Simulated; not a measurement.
Input file:

```
crystal:
  lattice:
    - [1.6840203597, -5.5187135412, 0.0]
    - [1.6840203597, 5.5187135412, 0.0]
    - [0.0, 0.0, 4.3405568769]
  atoms:
    - { symbol: Sc, position: [0.8396910069, 0.1603089931, 0.25] }
    - { symbol: Sc, position: [0.1603089931, 0.8396910069, 0.75] }
    - { symbol: Al, position: [0.5698180664, 0.4301819336, 0.25] }
    - { symbol: Al, position: [0.4301819336, 0.5698180664, 0.75] }
basis:
  ecutwfc: 500
kpoints:
  mp_grid: { grid: [14, 14, 12] }
hamiltonian:
  xc: r2scan
scf:
  occupations: { method: gaussian, width: 0.15 }
output:
  forces: true
  stress: true
  eigenvalues: true
  write_density: true
  write_potential: true
  elf: true
  volumetric_format: npy
```

Run with:

```sh
dft run input.yaml --threads 2 --pin off --max-ram 5120MiB --backend cpu --events-out ev --progress --plain --runs-dir out
```

Below, planes, directions and counts refer to the conventional cell (a = 3.37 Å, b = 11.04 Å, c = 4.34 Å, α = 90.00°, β = 90.00°, γ = 90.00°).

Space group Cmcm; a cell that goes back to a database of computed crystals (as listed there, or changed since), not necessarily the ambient phase.

Level of theory: DFT r2SCAN, scalar-relativistic, plane waves, PAW.

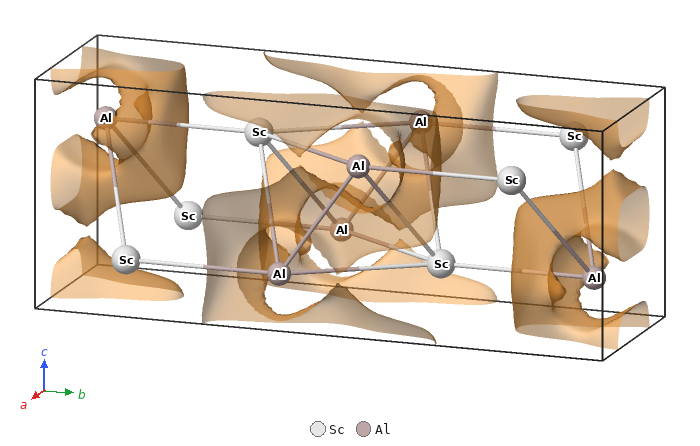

ScAl. Isosurface of the ELF at 0.65 (orange), seen slightly off an axis. Only the valence region is drawn (cores and ρ < 0.01 e/Å³ removed). Sticks mark near contacts.

In a PAW calculation such maps are meaningful between the atoms, not at the nuclei.

### Identify the bonds, lone pairs and shells in this picture.

At this value the surface marks out channels that run through the cell in one direction, counted in one cell of 8 atoms. Any copies at cell faces, edges or corners count once. Along the contacts the grid gives the following. Al–Al (2.66 Å): the ELF peaks at about 0.80 between the atoms. Sc–Al (2.92 Å): the ELF peaks at about 0.65 in the valence shell of Al, 1.1 Å from its nucleus, and is about 0.35 at the midpoint.

Timing: the r2SCAN single point behind this (4 atoms in its input) needed 20 s of wall time on 2 threads of Intel Xeon 6975P-C (Granite Rapids), with a peak memory of 1.2 GiB. The host was shared, and the program was a development build.
